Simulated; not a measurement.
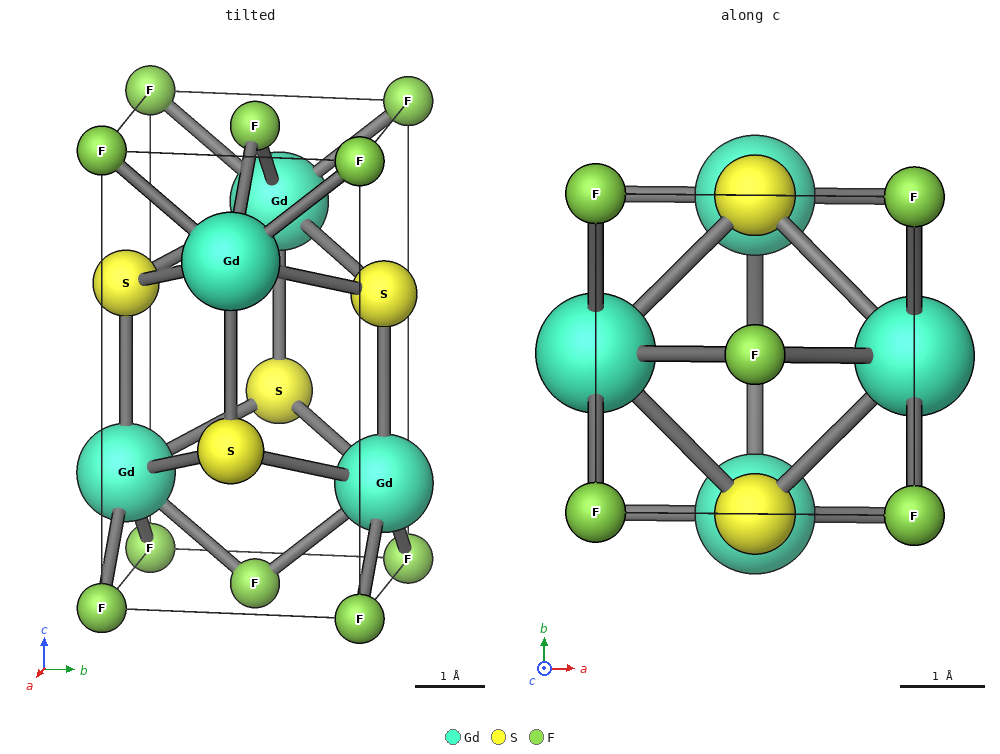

Crystal structure, ball-and-stick style, seen slightly off an axis and along the c axis. The wireframe shows the unit cell. Cell: a = 3.83 Å, b = 3.83 Å, c = 6.88 Å, α = 90.00°, β = 90.00°, γ = 90.57°.

Provenance: a structure as deposited in the Crystallography Open Database. The cell was then strained or its atoms displaced on purpose. It was run through an electronic-structure code as a DFT input.

Describe the arrangement of the atoms.

Chemical formula GdSF. Strictly the space group is Cmme (No. 67, within 0.01 Å). It is a distorted form of a primitive tetragonal structure, space group P4/nmm (No. 129) within 0.25 Å: PbFCl type. The cell has 6 atoms, namely 2 Gd, 2 S, 2 F. The neighbours of Gd are five S and four F (about 2.8 Å to S, 2.5 Å to F). S is linked to five Gd at about 2.8 Å. Each F has four Gd in a distorted tetrahedral arrangement at about 2.5 Å. The bonds build a three-dimensional framework.

Level of theory and settings: unnamed code, DFT HSE06, scalar-relativistic, plane waves, PAW, a basis cut at 420 eV, a 4×4×4 grid in reciprocal space, Gaussian smearing of 0.05 eV, collinear spins.

Which atoms carry magnetic moments in this run, and how do they order?

The state reached is ferromagnetic. Sizes: Gd 6.9 μB; net moment 14.0 μB in the run's cell of 6 atoms.

Is the electronic structure metallic or gapped?

A semiconductor at this level, with a gap of 1.88 eV on the k-mesh.

Can this geometry be taken as optimised?

No. The largest force is 0.12 eV/Å, on Gd. The pressure is 0.0 GPa, close to zero. The stress isn't hydrostatic: its largest component is 0.7 GPa in size.

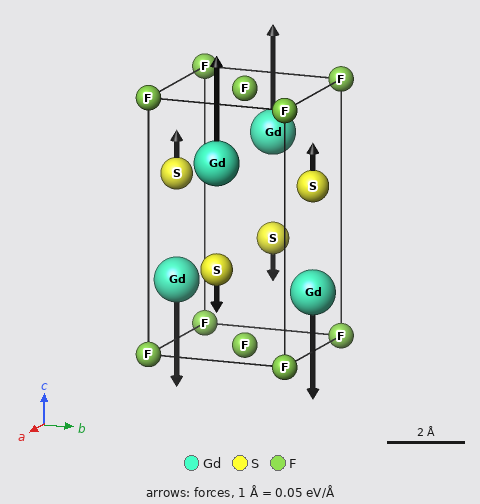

The forces as arrows. The run's cell of 6 atoms is drawn, so axes and origin can differ from the first picture.

Time and hardware: the HSE06 single point behind this (6 atoms in its input) took 99 s on 4 threads of Arm Neoverse V1, with a peak memory of 2.3 GiB. The command was `dft run input.yaml --threads 4 --pin off --max-ram 8192MiB --backend cpu --events-out ev --progress --plain --runs-dir out`. The host was shared, and the program was a development build.
